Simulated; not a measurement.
TaO2

```cif
data_structure
_symmetry_space_group_name_H-M 'P 1'
_symmetry_Int_Tables_number 1
_cell_length_a 4.9509
_cell_length_b 4.9509
_cell_length_c 2.8508
_cell_angle_alpha 90.000
_cell_angle_beta 90.000
_cell_angle_gamma 90.000
_cell_volume 69.88
loop_
_atom_site_label
_atom_site_type_symbol
_atom_site_fract_x
_atom_site_fract_y
_atom_site_fract_z
_atom_site_occupancy
Ta1 Ta 0.50000 0.00000 0.32892 1
Ta2 Ta 0.00000 0.50000 0.67108 1
O1 O 0.21344 0.28656 0.19315 1
O2 O 0.78656 0.71344 0.19315 1
O3 O 0.71344 0.21344 0.80685 1
O4 O 0.28656 0.78656 0.80685 1
```

Space group P-42₁m; a cell that goes back to a database of computed crystals (as listed there, or changed since), not necessarily the ambient phase; not relaxed (largest force 1.4 eV/Å); computed pressure about −3 GPa in this cell.

All numbers below come from DFT PBEsol, scalar-relativistic, plane waves, PAW.

What will maps of the valence pseudo-density and electron localisation function show?

Ta–O (2.02 Å): ρ is about 0.8 e/Å³ halfway; the ELF peaks at about 0.80 in the valence shell of O, 0.6 Å from its nucleus, and drops to about 0.20 between the two atoms (no localised pair shows between them).
Ta–O (2.11 Å): ρ is about 0.63 e/Å³ halfway; the ELF peaks at about 0.80 in the valence shell of O, 0.6 Å from its nucleus, and drops to about 0.15 between the two atoms (no localised pair shows between them).

Does the calculation make it a metal, or give it a gap?

It has no gap at the Fermi level in this calculation; for some compounds with open d or f shells that is a failure of the functional, or of the magnetic order tried, and not a property.

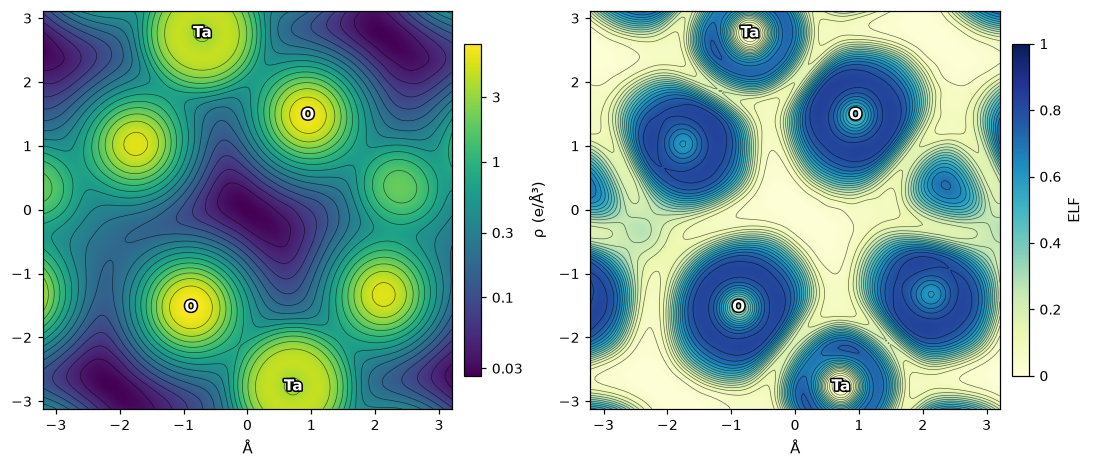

Computed valence pseudo-density and electron localisation function on the (111) plane of the conventional cell, in this order. Atoms just off the plane (Ta, 0.8 Å away and O, 0.3 Å away) can leave unmarked features too.

In a PAW calculation such maps are meaningful between the atoms, not at the nuclei.

The PBEsol single point behind this (6 atoms in its input) took 6.4 s of wall time on 2 threads of AMD EPYC 9R45 (Zen 5), with a peak memory of 0.62 GiB. Command: `dft run input.yaml --threads 2 --pin off --max-ram 5120MiB --backend cpu --events-out ev --progress --plain --runs-dir out`. The host was shared with other jobs. The program was a development build.
